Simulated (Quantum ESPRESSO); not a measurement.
# Geometry relaxation of HfRu (part 1 of 2)

HfRu (P4/mmm, 2 atoms in the cell), computed with Kohn-Sham DFT of a periodic cell, PBEsol, SSSP 1.3 efficiency PBE, no spin polarisation (Quantum ESPRESSO 7.5).

The structure derives from an entry of the Crystallography Open Database.

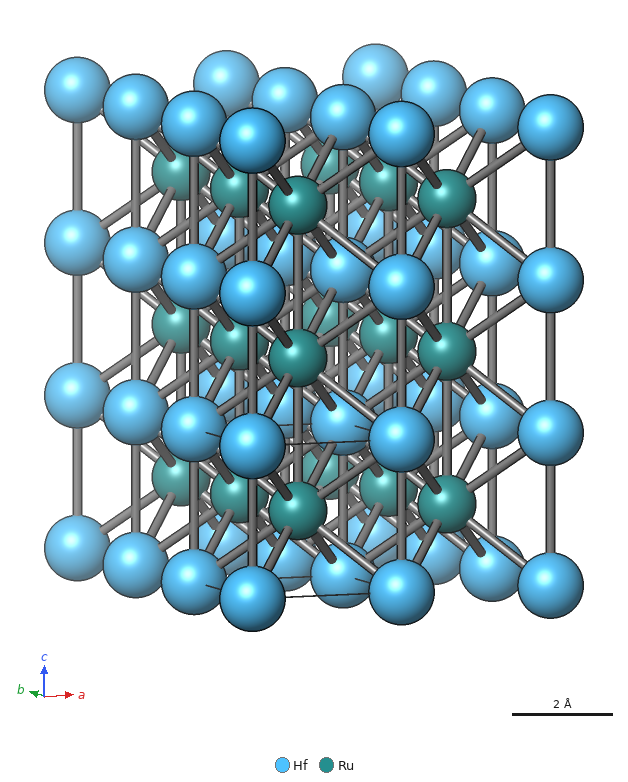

Fig. 1: The starting structure (ball-and-stick view of the cell of the calculation, repeated 2 × 3 × 3, seen slightly off an axis). An atom can appear more than once, as a periodic image.

Input file
```
&CONTROL
  calculation = 'relax'
  prefix = 'pwscf'
  outdir = './tmp'
  pseudo_dir = './pseudo'
  tprnfor = .true.
  tstress = .true.
  disk_io = 'low'
  nstep = 40
  forc_conv_thr = 0.0004
  etot_conv_thr = 1d-05
/
&SYSTEM
  ibrav = 0
  A = 3.233
  nat = 2
  ntyp = 2
  ecutwfc = 60
  nbnd = 21
  input_dft = 'pbesol'
  occupations = 'smearing'
  smearing = 'fd'
  degauss = 0.00367493
/
&ELECTRONS
  conv_thr = 4d-10
  electron_maxstep = 120
  mixing_beta = 0.5
/
&IONS
  ion_dynamics = 'bfgs'
/
ATOMIC_SPECIES
Hf   178.4900 Hf-sp.oncvpsp.upf
Ru   101.0700 Ru_ONCV_PBE-1.0.oncvpsp.upf
CELL_PARAMETERS alat
   1.0000000000    0.0000000000    0.0000000000
   0.0000000000    1.0000000000    0.0000000000
   0.0000000000    0.0000000000    0.9600000000
ATOMIC_POSITIONS alat
Hf     0.0000000000    0.0000000000    0.0000000000
Ru     0.5000000000    0.5000000000    0.4800000000
K_POINTS automatic
8 8 8 0 0 0
```

Hardware: 2 threads of AMD EPYC (Zen 3), 189 GiB of memory available, shared host.

Launched with:
```bash
OMP_NUM_THREADS=1 mpirun -n 2 pw.x -nk 2 -in pw.in > pw.out
```

Output
```
This program is part of the open-source Quantum ESPRESSO suite
     for quantum simulation of materials; please cite
         "P. Giannozzi et al., J. Phys.:Condens. Matter 21 395502 (2009);
         "P. Giannozzi et al., J. Phys.:Condens. Matter 29 465901 (2017);
         "P. Giannozzi et al., J. Chem. Phys. 152 154105 (2020);
          URL
     in publications or presentations arising from this work. More details at

     IMPORTANT: XC functional enforced from input :
     Exchange-correlation= PBESOL
                           (   1   4  10   8   0   0   0)
     Any further DFT definition will be discarded
     Please, verify this is what you really want

     Message from routine setup:
     using ibrav=0 with symmetry is DISCOURAGED, use correct ibrav instead

     K-points division:     npool     =       2
     Subspace diagonalization in iterative solution of the eigenvalue problem:
     a serial algorithm will be used

     G-vector sticks info
     --------------------
     sticks:   dense  smooth     PW     G-vecs:    dense   smooth      PW
     Sum         717     717    221                13745    13745    2405

     Using Slab Decomposition

     bravais-lattice index     =            0
     lattice parameter (alat)  =       6.1095  a.u.
     unit-cell volume          =     218.9198 (a.u.)^3
     number of atoms/cell      =            2
     number of atomic types    =            2
     number of electrons       =        28.00
     number of Kohn-Sham states=           21
     kinetic-energy cutoff     =      60.0000  Ry
     charge density cutoff     =     240.0000  Ry
     scf convergence threshold =      4.0E-10
     mixing beta               =       0.5000
     number of iterations used =            8  plain     mixing
     energy convergence thresh.=      1.0E-05
     force convergence thresh. =      4.0E-04
     Exchange-correlation= PBESOL
                           (   1   4  10   8   0   0   0)
     nstep                     =           40

     celldm(1)=   6.109485  celldm(2)=   0.000000  celldm(3)=   0.000000
     celldm(4)=   0.000000  celldm(5)=   0.000000  celldm(6)=   0.000000

     crystal axes: (cart. coord. in units of alat)
               a(1) = (   1.000000   0.000000   0.000000 )
               a(2) = (   0.000000   1.000000   0.000000 )
               a(3) = (   0.000000   0.000000   0.960000 )

     reciprocal axes: (cart. coord. in units 2 pi/alat)
               b(1) = (  1.000000  0.000000  0.000000 )
               b(2) = (  0.000000  1.000000  0.000000 )
               b(3) = (  0.000000  0.000000  1.041667 )

     PseudoPot. # 1 for Hf read from file:
     Hf-sp.oncvpsp.upf
     Pseudo is Norm-conserving + core correction, Zval = 12.0
     Generated using ONCVPSP code by D. R. Hamann
     Using radial grid of 1656 points,  8 beta functions with:
                l(1) =   0
                l(2) =   0
                l(3) =   1
                l(4) =   1
                l(5) =   2
                l(6) =   2
                l(7) =   3
                l(8) =   3

     PseudoPot. # 2 for Ru read from file:
     Ru_ONCV_PBE-1.0.oncvpsp.upf
     Pseudo is Norm-conserving, Zval = 16.0
     Generated using ONCVPSP code by D. R. Hamann
     Using radial grid of 1458 points,  6 beta functions with:
                l(1) =   0
                l(2) =   0
                l(3) =   1
                l(4) =   1
                l(5) =   2
                l(6) =   2

     atomic species   valence    mass     pseudopotential
     Hf               12.00   178.49000     Hf( 1.00)
     Ru               16.00   101.07000     Ru( 1.00)

     16 Sym. Ops., with inversion, found

   Cartesian axes

     site n.     atom                  positions (alat units)
         1        Hf     tau(   1) = (   0.0000000   0.0000000   0.0000000  )
         2        Ru     tau(   2) = (   0.5000000   0.5000000   0.4800000  )

     number of k points=    75  Fermi-Dirac smearing, width (Ry)=  0.0037
                       cart. coord. in units 2pi/alat
        k(    1) = (   0.0000000   0.0000000   0.0000000), wk =   0.0039062
        k(    2) = (   0.0000000   0.0000000   0.1302083), wk =   0.0078125
        k(    3) = (   0.0000000   0.0000000   0.2604167), wk =   0.0078125
        k(    4) = (   0.0000000   0.0000000   0.3906250), wk =   0.0078125
        k(    5) = (   0.0000000   0.0000000  -0.5208333), wk =   0.0039062
        k(    6) = (   0.0000000   0.1250000   0.0000000), wk =   0.0156250
        k(    7) = (   0.0000000   0.1250000   0.1302083), wk =   0.0312500
        k(    8) = (   0.0000000   0.1250000   0.2604167), wk =   0.0312500
        k(    9) = (   0.0000000   0.1250000   0.3906250), wk =   0.0312500
        k(   10) = (   0.0000000   0.1250000  -0.5208333), wk =   0.0156250
        k(   11) = (   0.0000000   0.2500000   0.0000000), wk =   0.0156250
        k(   12) = (   0.0000000   0.2500000   0.1302083), wk =   0.0312500
        k(   13) = (   0.0000000   0.2500000   0.2604167), wk =   0.0312500
        k(   14) = (   0.0000000   0.2500000   0.3906250), wk =   0.0312500
        k(   15) = (   0.0000000   0.2500000  -0.5208333), wk =   0.0156250
        k(   16) = (   0.0000000   0.3750000   0.0000000), wk =   0.0156250
        k(   17) = (   0.0000000   0.3750000   0.1302083), wk =   0.0312500
        k(   18) = (   0.0000000   0.3750000   0.2604167), wk =   0.0312500
        k(   19) = (   0.0000000   0.3750000   0.3906250), wk =   0.0312500
        k(   20) = (   0.0000000   0.3750000  -0.5208333), wk =   0.0156250
        k(   21) = (   0.0000000  -0.5000000   0.0000000), wk =   0.0078125
        k(   22) = (   0.0000000  -0.5000000   0.1302083), wk =   0.0156250
        k(   23) = (   0.0000000  -0.5000000   0.2604167), wk =   0.0156250
        k(   24) = (   0.0000000  -0.5000000   0.3906250), wk =   0.0156250
        k(   25) = (   0.0000000  -0.5000000  -0.5208333), wk =   0.0078125
        k(   26) = (   0.1250000   0.1250000   0.0000000), wk =   0.0156250
        k(   27) = (   0.1250000   0.1250000   0.1302083), wk =   0.0312500
        k(   28) = (   0.1250000   0.1250000   0.2604167), wk =   0.0312500
        k(   29) = (   0.1250000   0.1250000   0.3906250), wk =   0.0312500
        k(   30) = (   0.1250000   0.1250000  -0.5208333), wk =   0.0156250
        k(   31) = (   0.1250000   0.2500000   0.0000000), wk =   0.0312500
        k(   32) = (   0.1250000   0.2500000   0.1302083), wk =   0.0625000
        k(   33) = (   0.1250000   0.2500000   0.2604167), wk =   0.0625000
        k(   34) = (   0.1250000   0.2500000   0.3906250), wk =   0.0625000
        k(   35) = (   0.1250000   0.2500000  -0.5208333), wk =   0.0312500
        k(   36) = (   0.1250000   0.3750000   0.0000000), wk =   0.0312500
        k(   37) = (   0.1250000   0.3750000   0.1302083), wk =   0.0625000
        k(   38) = (   0.1250000   0.3750000   0.2604167), wk =   0.0625000
        k(   39) = (   0.1250000   0.3750000   0.3906250), wk =   0.0625000
        k(   40) = (   0.1250000   0.3750000  -0.5208333), wk =   0.0312500
        k(   41) = (   0.1250000  -0.5000000   0.0000000), wk =   0.0156250
        k(   42) = (   0.1250000  -0.5000000   0.1302083), wk =   0.0312500
        k(   43) = (   0.1250000  -0.5000000   0.2604167), wk =   0.0312500
        k(   44) = (   0.1250000  -0.5000000   0.3906250), wk =   0.0312500
        k(   45) = (   0.1250000  -0.5000000  -0.5208333), wk =   0.0156250
        k(   46) = (   0.2500000   0.2500000   0.0000000), wk =   0.0156250
        k(   47) = (   0.2500000   0.2500000   0.1302083), wk =   0.0312500
        k(   48) = (   0.2500000   0.2500000   0.2604167), wk =   0.0312500
        k(   49) = (   0.2500000   0.2500000   0.3906250), wk =   0.0312500
        k(   50) = (   0.2500000   0.2500000  -0.5208333), wk =   0.0156250
        k(   51) = (   0.2500000   0.3750000   0.0000000), wk =   0.0312500
        k(   52) = (   0.2500000   0.3750000   0.1302083), wk =   0.0625000
        k(   53) = (   0.2500000   0.3750000   0.2604167), wk =   0.0625000
        k(   54) = (   0.2500000   0.3750000   0.3906250), wk =   0.0625000
        k(   55) = (   0.2500000   0.3750000  -0.5208333), wk =   0.0312500
        k(   56) = (   0.2500000  -0.5000000   0.0000000), wk =   0.0156250
        k(   57) = (   0.2500000  -0.5000000   0.1302083), wk =   0.0312500
        k(   58) = (   0.2500000  -0.5000000   0.2604167), wk =   0.0312500
        k(   59) = (   0.2500000  -0.5000000   0.3906250), wk =   0.0312500
        k(   60) = (   0.2500000  -0.5000000  -0.5208333), wk =   0.0156250
        k(   61) = (   0.3750000   0.3750000   0.0000000), wk =   0.0156250
        k(   62) = (   0.3750000   0.3750000   0.1302083), wk =   0.0312500
        k(   63) = (   0.3750000   0.3750000   0.2604167), wk =   0.0312500
        k(   64) = (   0.3750000   0.3750000   0.3906250), wk =   0.0312500
        k(   65) = (   0.3750000   0.3750000  -0.5208333), wk =   0.0156250
        k(   66) = (   0.3750000  -0.5000000   0.0000000), wk =   0.0156250
        k(   67) = (   0.3750000  -0.5000000   0.1302083), wk =   0.0312500
        k(   68) = (   0.3750000  -0.5000000   0.2604167), wk =   0.0312500
        k(   69) = (   0.3750000  -0.5000000   0.3906250), wk =   0.0312500
        k(   70) = (   0.3750000  -0.5000000  -0.5208333), wk =   0.0156250
        k(   71) = (  -0.5000000  -0.5000000   0.0000000), wk =   0.0039062
        k(   72) = (  -0.5000000  -0.5000000   0.1302083), wk =   0.0078125
        k(   73) = (  -0.5000000  -0.5000000   0.2604167), wk =   0.0078125
        k(   74) = (  -0.5000000  -0.5000000   0.3906250), wk =   0.0078125
        k(   75) = (  -0.5000000  -0.5000000  -0.5208333), wk =   0.0039062

     Dense  grid:    13745 G-vectors     FFT dimensions: (  32,  32,  30)

     Initial potential from superposition of free atoms

     starting charge      27.9976, renormalised to      28.0000
     Starting wfcs are   20 randomized atomic wfcs +    1 random wfcs

     Self-consistent Calculation

     iteration #  1     ecut=    60.00 Ry     beta= 0.50
     Davidson diagonalization with overlap
     ethr =  1.00E-02,  avg # of iterations =  3.3

     Threshold (ethr) on eigenvalues was too large:
     Diagonalizing with lowered threshold

     Davidson diagonalization with overlap
     ethr =  8.26E-04,  avg # of iterations =  1.0

     total energy              =    -300.98916579 Ry
     estimated scf accuracy    <       0.22969088 Ry

     iteration #  2     ecut=    60.00 Ry     beta= 0.50
     Davidson diagonalization with overlap
     ethr =  8.20E-04,  avg # of iterations =  2.0

     total energy              =    -300.97918908 Ry
     estimated scf accuracy    <       0.77822444 Ry

     iteration #  3     ecut=    60.00 Ry     beta= 0.50
     Davidson diagonalization with overlap
     ethr =  8.20E-04,  avg # of iterations =  2.0

     total energy              =    -301.08333916 Ry
     estimated scf accuracy    <       0.00826846 Ry

     iteration #  4     ecut=    60.00 Ry     beta= 0.50
     Davidson diagonalization with overlap
     ethr =  2.95E-05,  avg # of iterations =  2.1

     total energy              =    -301.08472863 Ry
     estimated scf accuracy    <       0.00029035 Ry

     iteration #  5     ecut=    60.00 Ry     beta= 0.50
     Davidson diagonalization with overlap
     ethr =  1.04E-06,  avg # of iterations =  2.8

     total energy              =    -301.08477720 Ry
     estimated scf accuracy    <       0.00006804 Ry

     iteration #  6     ecut=    60.00 Ry     beta= 0.50
     Davidson diagonalization with overlap
     ethr =  2.43E-07,  avg # of iterations =  2.0

     total energy              =    -301.08478703 Ry
     estimated scf accuracy    <       0.00000241 Ry

     iteration #  7     ecut=    60.00 Ry     beta= 0.50
     Davidson diagonalization with overlap
     ethr =  8.61E-09,  avg # of iterations =  2.1

     total energy              =    -301.08478741 Ry
     estimated scf accuracy    <       0.00000010 Ry

     iteration #  8     ecut=    60.00 Ry     beta= 0.50
     Davidson diagonalization with overlap
     ethr =  3.56E-10,  avg # of iterations =  2.1

     total energy              =    -301.08478744 Ry
     estimated scf accuracy    <       0.00000002 Ry

     iteration #  9     ecut=    60.00 Ry     beta= 0.50
     Davidson diagonalization with overlap
     ethr =  6.41E-11,  avg # of iterations =  2.0

     total energy              =    -301.08478744 Ry
     estimated scf accuracy    <          4.9E-10 Ry

     iteration # 10     ecut=    60.00 Ry     beta= 0.50
     Davidson diagonalization with overlap
     ethr =  1.73E-12,  avg # of iterations =  2.2

     End of self-consistent calculation

          k = 0.0000 0.0000 0.0000 (  1727 PWs)   bands (ev):

   -52.4432 -41.3289 -22.3650 -22.3650 -22.3017  -9.9395  -9.9395  -9.8758
    12.1772  14.9706  15.0763  18.3073  18.6848  18.6848  22.1245  22.7187
    26.2404  26.2411  26.2411  28.6464  28.6464

          k = 0.0000 0.0000 0.1302 (  1723 PWs)   bands (ev):

   -52.4417 -41.3253 -22.3624 -22.3624 -22.3205  -9.9662  -9.9364  -9.9364
    12.5563  15.1483  15.3729  18.4165  18.6073  18.6073  22.3026  22.3412
    24.8252  24.8252  25.9846  28.6914  30.3937

          k = 0.0000 0.0000 0.2604 (  1742 PWs)   bands (ev):

   -52.4381 -41.3165 -22.3656 -22.3560 -22.3560 -10.1788  -9.9289  -9.9289
    13.5922  15.6580  16.0824  18.4494  18.4494  18.7058  21.2581  22.7410
    23.0903  23.0903  25.3585  27.0470  33.1164

          k = 0.0000 0.0000 0.3906 (  1718 PWs)   bands (ev):

   -52.4345 -41.3077 -22.4104 -22.3495 -22.3495 -10.3838  -9.9214  -9.9214
    14.9978  16.3878  16.6369  18.3383  18.3383  19.0446  20.0415  21.8993
    21.8993  22.4418  24.7040  26.8828  35.7160

          k = 0.0000 0.0000-0.5208 (  1710 PWs)   bands (ev):

   -52.4330 -41.3040 -22.4288 -22.3469 -22.3469 -10.4666  -9.9183  -9.9183
    16.1437  16.3839  16.8614  18.3091  18.3091  19.2055  19.3781  21.4692
    21.4692  22.0015  24.4178  27.4888  34.9080

          k = 0.0000 0.1250 0.0000 (  1727 PWs)   bands (ev):

   -52.4423 -41.3270 -22.3764 -22.3631 -22.3000 -10.0036  -9.9394  -9.8748
    12.5236  15.1894  15.2721  18.2932  18.6583  18.7749  21.8040  22.7267
    24.9100  25.1822  26.0225  27.7475  30.3032

          k = 0.0000 0.1250 0.1302 (  1731 PWs)   bands (ev):

   -52.4408 -41.3233 -22.3744 -22.3605 -22.3191 -10.0020  -9.9592  -9.9354
    12.8803  15.3558  15.5638  18.1829  18.5462  18.8529  22.0357  22.4529
    23.9341  24.0195  26.1463  28.9706  30.3184

          k = 0.0000 0.1250 0.2604 (  1720 PWs)   bands (ev):

   -52.4373 -41.3142 -22.3715 -22.3631 -22.3542 -10.1721  -9.9835  -9.9257
    13.8345  15.7957  16.2757  18.0185  18.3418  18.9054  21.5480  22.4088
    22.7067  22.9140  25.7395  27.8430  31.8814

          k = 0.0000 0.1250 0.3906 (  1729 PWs)   bands (ev):

   -52.4337 -41.3052 -22.4114 -22.3637 -22.3480 -10.3711  -9.9717  -9.9160
    15.0627  16.3146  16.8473  17.9765  18.2813  18.7316  20.5936  21.5575
    22.4234  22.7724  25.0864  27.1667  33.5500

          k = 0.0000 0.1250-0.5208 (  1716 PWs)   bands (ev):

   -52.4322 -41.3014 -22.4302 -22.3617 -22.3454 -10.4518  -9.9666  -9.9120
    15.9682  16.2375  17.0345  18.0339  18.3514  18.5408  20.1742  21.2964
    22.3778  22.4332  24.7533  27.5159  34.0205

          k = 0.0000 0.2500 0.0000 (  1727 PWs)   bands (ev):

   -52.4401 -41.3224 -22.4039 -22.3583 -22.2958 -10.1550  -9.9390  -9.8725
    13.4804  15.6752  15.8635  18.2845  18.6148  19.0107  20.8627  22.6474
    23.2438  23.6604  25.4906  26.3542  32.9193

          k = 0.0000 0.2500 0.1302 (  1726 PWs)   bands (ev):

   -52.4387 -41.3184 -22.4031 -22.3559 -22.3160 -10.1457  -9.9539  -9.9328
    13.7613  15.7989  16.1347  17.9985  18.4266  19.0158  21.2650  22.3619
    22.9845  23.0301  25.8275  27.3969  32.3228

          k = 0.0000 0.2500 0.2604 (  1721 PWs)   bands (ev):

   -52.4352 -41.3088 -22.4014 -22.3643 -22.3501 -10.1634 -10.1055  -9.9179
    14.4229  15.9365  16.9345  17.5842  18.2793  18.6451  21.5643  22.0252
    22.5424  23.0775  26.0802  28.2225  31.0964

          k = 0.0000 0.2500 0.3906 (  1724 PWs)   bands (ev):

   -52.4318 -41.2992 -22.4145 -22.3975 -22.3443 -10.3407 -10.0909  -9.9029
    15.0694  15.8909  17.3856  17.6818  18.0250  18.7216  21.2869  21.8159
    22.8433  23.5804  25.7952  27.5392  31.7692

          k = 0.0000 0.2500-0.5208 (  1728 PWs)   bands (ev):

   -52.4303 -41.2952 -22.4335 -22.3975 -22.3419 -10.4159 -10.0812  -9.8966
    15.4540  15.6654  17.4623  17.6180  17.9142  19.3079  21.2185  21.5702
    22.8409  23.9656  25.4687  27.4747  32.1662

          k = 0.0000 0.3750 0.0000 (  1721 PWs)   bands (ev):

   -52.4379 -41.3178 -22.4312 -22.3536 -22.2916 -10.3023  -9.9386  -9.8702
    14.7956  16.3236  16.3758  18.3237  18.6070  19.2800  19.7461  21.8731
    22.0749  22.5713  24.9429  26.1146  35.5638

          k = 0.0000 0.3750 0.1302 (  1727 PWs)   bands (ev):
```

Cost: the PBEsol relaxation behind this (2 atoms in its input) needed 36 s on 2 MPI ranks of AMD EPYC (Zen 3). The machine was shared with other jobs.
